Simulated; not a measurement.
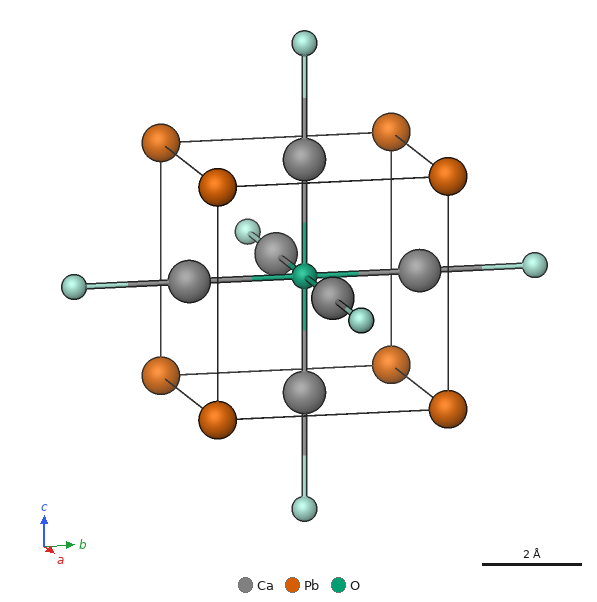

Shown here is a ball-and-stick view of the crystal, taken slightly off an axis. One conventional unit cell is framed, with atoms on its boundary repeated. Bonds that leave the box are completed with the atoms at their other ends, in fainter colours. Cell: a = 4.80 Å, b = 4.80 Å, c = 4.80 Å, α = 90.00°, β = 90.00°, γ = 90.00°.

Starting structure: a structure as deposited in the Crystallography Open Database. Earlier steps of the study, as a rule a relaxation of our own, may have changed the cell and positions, so they can lie some per cent off the listed ones. It was run through an electronic-structure code as a DFT input.

> Caption:

The material is Ca3PbO. The symmetry is that of Pm-3m (No. 221), on a primitive cubic lattice. Structure type: cubic antiperovskite. Content of the cell: 3 Ca, 1 Pb, 1 O (Z = 1). About every Ca there are two O in a linear arrangement at about 2.4 Å. Each O has six Ca in an octahedral arrangement at about 2.4 Å. The bonds build a three-dimensional framework; Pb atoms stand without bonds in the drawing.

Method used: DFT PBEsol, scalar-relativistic, plane waves, PAW. It ran with wavefunction cutoff 420 eV, an 8×8×8 mesh of k-points, Gaussian smearing of 0.1 eV, no spin polarisation.

> Does it come out as a metal, or with a gap?

No gap: in this calculation bands cross the Fermi level.

> How charged are the atoms, by the Bader scheme?

Ca +1.27 e; Pb -2.30 e; O -1.52 e.

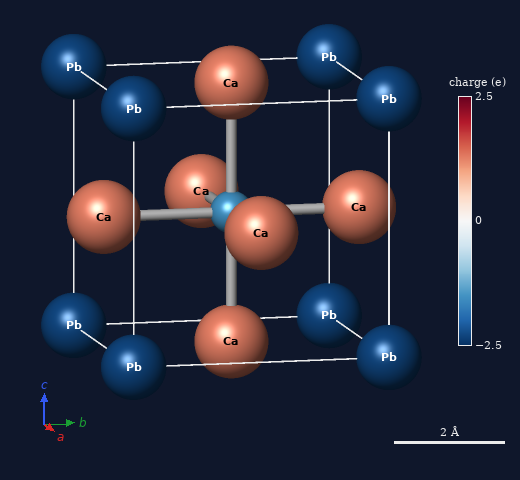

The atoms coloured by those charges. The run's cell of 5 atoms is drawn.

> Is the structure relaxed at this level of theory?

Yes. All forces vanish to within 0.01 eV/Å. The pressure is 0.0 GPa, close to zero.

Time and hardware: a run of the PBEsol single point behind this (5 atoms in its input) took 50 s on one thread of Arm Neoverse V2, with a peak memory of 0.47 GiB. Command: `dft run input.yaml --threads 1 --pin off --max-ram 2560MiB --backend cpu --events-out ev --progress --plain --runs-dir out`. The host was shared, so the time is rough. The program was a development build.
